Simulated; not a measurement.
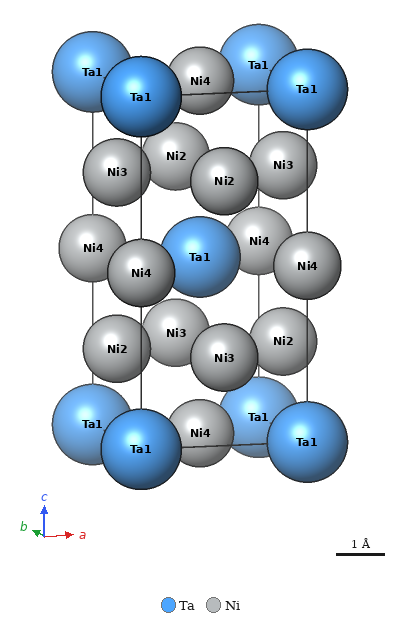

Figure 1. The structure (spheres-only view of the cell 2 times as large as that of the calculation, set on its symmetry axes, seen slightly off an axis; atoms are numbered from 1 in the order of the input).

# Band-structure calculation, with input and output: TaNi3 (part 1 of 2)

The run: band-structure calculation of TaNi3 (I4/mmm, 4 atoms in the cell). Method and program: DFT PBE, spin-orbit coupling, plane waves, PAW.

The structure comes from a database or a generator, so it may or may not be a known phase. Figures and captions count atoms from 1; the log counts them from 0 in places.

**Input**
```yaml
crystal:
  lattice:
    - [-1.8186174892, 1.8186174892, 3.7462351745]
    - [1.8186174892, -1.8186174892, 3.7462351745]
    - [1.8186174892, 1.8186174892, -3.7462351745]
  atoms:
    - { symbol: Ta, position: [0.0, 0.0, 0.0] }
    - { symbol: Ni, position: [0.75, 0.25, 0.5] }
    - { symbol: Ni, position: [0.25, 0.75, 0.5] }
    - { symbol: Ni, position: [0.5, 0.5, 0.0] }
basis:
  ecutwfc: 420
kpoints:
  mp_grid: { grid: [18, 18, 18] }
  band_path:
    path:
      - [[0.0, 0.0, 0.0], [0.0, 0.0, 0.5], [0.25, 0.25, 0.25], [0.0, 0.5, 0.0], [0.0, 0.0, 0.0], [0.5, 0.5, -0.5], [0.30891592, 0.69108408, -0.30891592]]
      - [[-0.30891592, 0.30891592, 0.30891592], [0.0, 0.0, 0.0]]
      - [[0.0, 0.0, 0.5], [-0.11783184, 0.11783184, 0.5]]
      - [[0.5, 0.5, -0.11783184], [0.5, 0.5, -0.5]]
    npoints: 10
hamiltonian:
  xc: pbe
scf:
  occupations: { method: gaussian, width: 0.1 }
output:
  forces: true
  stress: true
  eigenvalues: true
  populations: true
  dos: { projected: true, de: 0.02 }
  bader: false
  write_density: true
  write_potential: true
  elf: true
  volumetric_format: npy
magnetization:
  noncollinear: true
  spin_orbit: true
```

Run on 4 threads of Intel Xeon @ 2.70GHz, 189 GiB of memory available, shared host.

Launched with:
```bash
dft run input.yaml --threads 4 --pin off --max-ram 8192MiB --backend cpu --events-out ev --progress --plain --runs-dir out
```

**What the program printed**
```
Engine: dft, x86_64-unknown-linux-gnu
Pseudopotentials: kind: paw_fr
Pseudopotential: Ta, paw_fr, valence charge 13, recommended cutoff 420 eV (normal), Ta.paw#standard-fr
Pseudopotential: Ni, paw_fr, valence charge 18, recommended cutoff 420 eV (normal), Ni.paw#standard-fr
Functional definition: PBE
  parameter kappa = 0.804
  parameter beta = 0.06672455060314922
  exchange = pbe_x(kappa = kappa, mu = beta*pi^2/3)
  correlation = pbe_c(beta = beta)
non-collinear run that drives no moment, with spin-orbit: no starting moment large enough to seed its density (crystal.atoms[].spin), no starting occupations that ask for one, no magnetisation constraint and no magnetic field, so the semilocal B_xc is pinned to zero
Crystal: 4 atoms, lattice volume = 49.561 Å³
Basis set: ecut = 420 eV, 977 PW (Γ), exchange–correlation on 64×64×64 points (8 copies of the dense FFT grid, shifted against one another)
Bands: 82, of which v1, the nominal top of the filled ones, is band 67 counted from 1 (66 counted from 0)
Symmetry: 16 space group operations + 16 with time reversal
Magnetic group: BNS 139.532 (UNI 1192), of the structure as read, at distance tolerance 3.7e-5 Å
k-points: 480 of 5832
Projection manifold: j_resolved (fully-relativistic pseudo-atomic orbitals)
Non-local potential: Ta, projectors of the file, l = 0: 3, l = 1: 4, l = 2: 4, l = 3: 2
Non-local potential: Ni, projectors of the file, l = 0: 3, l = 1: 4, l = 2: 6, l = 3: 2
PAW form: soft (Blöchl's): semilocal exchange-correlation on the pseudo side does not see the compensation charge
PAW one-centre angular grid: Ta, 590 points (default); XC on 64 Gauss nodes
PAW one-centre angular grid: Ni, 590 points (default); XC on 64 Gauss nodes
Initial density: superposition of atomic densities (chi_scale 0.1, normalization cell, long waves kept (reshape's long-wave potential 0.00 eV rms))
Initial wavefunctions: pseudopotential atomic-orbital guess
Functional: x = pbe(κ = 0.804, μ = 0.2195149727645171), c = pbe(β = 0.06672455060314922)
SCF iter   1: F=—  HF=-27476.639535 eV  |F-HF|=—  |Δ(HF+E_count)|=         —  Δρ=4.55e-2  dr2=1.26e0  dr2_m=0.00e0 (ungated)  ethr=3.10e-3  |M|=0.00e0 ∫|m|=0.00e0 μB  |m|>n=0.0e0 m-floor=0.0e0 τ_xc=0.0e0  β_m=0.30  ⟨swp⟩=7.1  Hψ=94953  notcnv=0  defer=216
preconditioner: auto → Kerker (q_TF=auto, 2.869 Å⁻¹)  [metal: Δε(μ)=0.007 eV  Ē_g=9.353 eV  σ=0.100 eV  W_gap=0.04  n_scr=14 (ndim 8)  ℏωp=32.9 eV  f_vac=0.000  D(μ)=1.49/eV (n_scr^D=10)]
spin=Noncollinear: Kerker preconditioning applied to the charge; magnetization (m_x, m_y, m_z) channels mix plain (no charge-response kernel on spin).
SCF iter   2: F=—  HF=-27476.510281 eV  |F-HF|=—  |Δ(HF+E_count)|=   1.29e-1  Δρ=3.00e-2  dr2=4.62e-1  dr2_m=0.00e0 (ungated)  ethr=1.88e-3  |M|=0.00e0 ∫|m|=0.00e0 μB  |m|>n=0.0e0 m-floor=0.0e0 τ_xc=0.0e0  β_m=0.46  ⟨swp⟩=2.0  Hψ=24725  notcnv=0  defer=3700
SCF iter   3: F=—  HF=-27476.496375 eV  |F-HF|=—  |Δ(HF+E_count)|=   1.39e-2  Δρ=5.49e-2  dr2=1.16e0  dr2_m=0.00e0 (ungated)  ethr=6.89e-4  |M|=0.00e0 ∫|m|=0.00e0 μB  |m|>n=0.0e0 m-floor=0.0e0 τ_xc=0.0e0  β_m=0.18  ⟨swp⟩=2.9  Hψ=34638  notcnv=0  defer=3712  recentre
SCF iter   4: F=—  HF=-27476.427909 eV  |F-HF|=—  |Δ(HF+E_count)|=   6.85e-2  Δρ=1.93e-2  dr2=1.88e-1  dr2_m=0.00e0 (ungated)  ethr=6.89e-4  |M|=0.00e0 ∫|m|=0.00e0 μB  |m|>n=0.0e0 m-floor=0.0e0 τ_xc=0.0e0  β_m=0.25  ⟨swp⟩=2.4  Hψ=29704  notcnv=0  defer=3724
SCF iter   5: F=—  HF=-27476.404128 eV  |F-HF|=—  |Δ(HF+E_count)|=   2.38e-2  Δρ=4.38e-3  dr2=7.34e-3  dr2_m=0.00e0 (ungated)  ethr=2.81e-4  |M|=0.00e0 ∫|m|=0.00e0 μB  |m|>n=0.0e0 m-floor=0.0e0 τ_xc=0.0e0  β_m=0.59  ⟨swp⟩=2.0  Hψ=29080  notcnv=0  defer=3726
SCF iter   6: F=—  HF=-27476.403563 eV  |F-HF|=—  |Δ(HF+E_count)|=   5.65e-4  Δρ=2.00e-3  dr2=1.91e-3  dr2_m=0.00e0 (ungated)  ethr=1.10e-5  |M|=0.00e0 ∫|m|=0.00e0 μB  |m|>n=0.0e0 m-floor=0.0e0 τ_xc=0.0e0  β_m=0.69  ⟨swp⟩=2.0  Hψ=32247  notcnv=0  defer=3726
SCF iter   7: F=—  HF=-27476.403352 eV  |F-HF|=—  |Δ(HF+E_count)|=   2.11e-4  Δρ=1.69e-3  dr2=1.05e-3  dr2_m=0.00e0 (ungated)  ethr=2.85e-6  |M|=0.00e0 ∫|m|=0.00e0 μB  |m|>n=0.0e0 m-floor=0.0e0 τ_xc=0.0e0  β_m=0.84  ⟨swp⟩=2.0  Hψ=25305  notcnv=0  defer=3726
SCF iter   8: F=—  HF=-27476.403263 eV  |F-HF|=—  |Δ(HF+E_count)|=   8.96e-5  Δρ=5.51e-4  dr2=1.26e-4  dr2_m=0.00e0 (ungated)  ethr=1.57e-6  |M|=0.00e0 ∫|m|=0.00e0 μB  |m|>n=0.0e0 m-floor=0.0e0 τ_xc=0.0e0  β_m=0.80  ⟨swp⟩=1.9  Hψ=21442  notcnv=0  defer=3726
SCF iter   9: F=—  HF=-27476.403258 eV  |F-HF|=—  |Δ(HF+E_count)|=   4.99e-6  Δρ=4.09e-4  dr2=6.81e-5  dr2_m=0.00e0 (ungated)  ethr=1.88e-7  |M|=0.00e0 ∫|m|=0.00e0 μB  |m|>n=0.0e0 m-floor=0.0e0 τ_xc=0.0e0  β_m=0.90  ⟨swp⟩=1.3  Hψ=19402  notcnv=0  defer=3726
SCF iter  10: F=—  HF=-27476.403330 eV  |F-HF|=—  |Δ(HF+E_count)|=   7.29e-5  Δρ=6.23e-5  dr2=1.54e-6  dr2_m=0.00e0 (ungated)  ethr=1.02e-7  |M|=0.00e0 ∫|m|=0.00e0 μB  |m|>n=0.0e0 m-floor=0.0e0 τ_xc=0.0e0  β_m=0.95  ⟨swp⟩=1.0  Hψ=19695  notcnv=0  defer=3726
SCF iter  11: F=—  HF=-27476.403330 eV  |F-HF|=—  |Δ(HF+E_count)|=   3.16e-8  Δρ=5.73e-5  dr2=1.26e-6  dr2_m=0.00e0 (ungated)  ethr=2.29e-9  |M|=0.00e0 ∫|m|=0.00e0 μB  |m|>n=0.0e0 m-floor=0.0e0 τ_xc=0.0e0  β_m=0.93  ⟨swp⟩=1.5  Hψ=18256  notcnv=0  defer=3726
SCF iter  12: F=—  HF=-27476.403330 eV  |F-HF|=—  |Δ(HF+E_count)|=   3.37e-8  Δρ=7.04e-5  dr2=1.93e-6  dr2_m=0.00e0 (ungated)  ethr=1.89e-9  |M|=0.00e0 ∫|m|=0.00e0 μB  |m|>n=0.0e0 m-floor=0.0e0 τ_xc=0.0e0  β_m=0.63  ⟨swp⟩=2.0  Hψ=24487  notcnv=0  defer=3726
SCF iter  13: F=—  HF=-27476.403330 eV  |F-HF|=—  |Δ(HF+E_count)|=   1.05e-7  Δρ=2.72e-5  dr2=2.90e-7  dr2_m=0.00e0 (ungated)  ethr=1.89e-9  |M|=0.00e0 ∫|m|=0.00e0 μB  |m|>n=0.0e0 m-floor=0.0e0 τ_xc=0.0e0  β_m=0.82  ⟨swp⟩=1.0  Hψ=17823  notcnv=0  defer=3726
SCF iter  14: F=-27476.403330 eV  HF=-27476.403330 eV  |F-HF|=9.57e-9  |Δ(HF+E_count)|=   1.77e-8  Δρ=4.96e-6  dr2=9.71e-9  dr2_m=0.00e0 (ungated)  ethr=1.49e-10  |M|=0.00e0 ∫|m|=0.00e0 μB  |m|>n=0.0e0 m-floor=0.0e0 τ_xc=0.0e0  ⟨swp⟩=12.8  Hψ=136553  notcnv=0
SCF 1 converged in 14 iterations: F = -27476.403330 eV  dr2 = 9.71e-9
  greatest PAW one-centre occupation: 1.000 electrons in one spin orbital (limit 2), on the Ni atom at site 3 (counted from 0), in its partial waves of l = 1
```

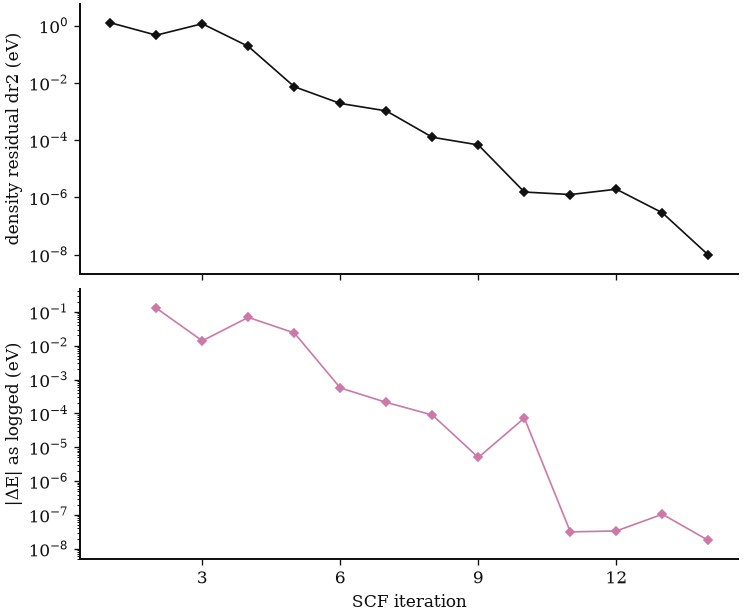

Figure 2. Convergence of the self-consistent field: density residual dr2 and size of the energy change against the SCF iteration. The residual comes down, with one marked jump up, by a factor of about 2.5, at step 3.

```
NSCF: frozen V_eff on 94 k-points
SCF converged after 14 iterations
Magnetization: |M| = 0.0000 μB,  M = (+0.0000, +0.0000, +0.0000) μB
Absolute magnetization: 0.0000 μB (∫|m|)
  site 0: m = (+0.0000, +0.0000, +0.0000) μB, |m| = 0.0000 μB  (R = 1.06 Å)
  site 1: m = (+0.0000, +0.0000, +0.0000) μB, |m| = 0.0000 μB  (R = 1.06 Å)
  site 2: m = (+0.0000, +0.0000, +0.0000) μB, |m| = 0.0000 μB  (R = 1.06 Å)
  site 3: m = (+0.0000, +0.0000, +0.0000) μB, |m| = 0.0000 μB  (R = 1.06 Å)
Free energy (F): -27476.403330 eV
Harris-Foulkes:  -27476.403330 eV  (|F-HF|=9.57e-9)
Internal energy: -27476.394753 eV  (E = F + TS)
E sigma→0 (E₀):  -27476.399042 eV
Entropy (-TS):   -0.008578 eV (-2.144 meV/atom)
Fermi energy:    19.106020 eV
--- Per-component energies (eV) ---
  E_band       = -922.670029
  E_kinetic    = 1215.492461
  E_local      = -11483.854009  (includes V_loc(G=0)·N_el)
  E_nonlocal   = 1913.577165
  E_hartree    = 4826.454641
  E_xc         = -474.138954
  E_vxc        = -534.027344  (∫ρ·V_xc dr)
  E_paw        = -13304.667907  (= ΣΔE_a)
  E_vpaw       = -1686.772319  (= ΣTr[D̂ρ^β])
  E_aug_tail   = 0.001767  (compensation charges beyond the density's cutoff)
  E_ewald      = -10169.259918
  E_smearing   = -0.008578  (= −TS)
  E_closure    = 0.000000  (closes the sum)
  Σ components = -27476.403330   (vs F -27476.403330, Δ=0.00e0)
--- Forces (eV/Å), atoms counted from 1 ---
  atom   1  Ta    -0.00000000     0.00000000     0.00000000
  atom   2  Ni     0.00000000    -0.00000000     0.00000000
  atom   3  Ni    -0.00000000    -0.00000000     0.00000000
  atom   4  Ni     0.00000000     0.00000000     0.00000000
  max |Σ_I F_I| component: 5.55e-17 eV/Å
--- Stress (GPa, compression-positive) ---
       -0.162627      -0.000000      -0.000000
       -0.000000      -0.162627      -0.000000
        0.000000      -0.000000      -0.182756
  P = ⅓ Tr σ = -0.1693 GPa (-1.693 kbar)
--- Band table (eV; the first three rows and the last of 480) ---
```

Cost: the PBE single point with spin-orbit coupling behind this (4 atoms in its input) needed 3.4 min of wall time on 4 threads of Intel Xeon at 2.7 GHz. The machine was shared, so the time is rough. The program was a development build.
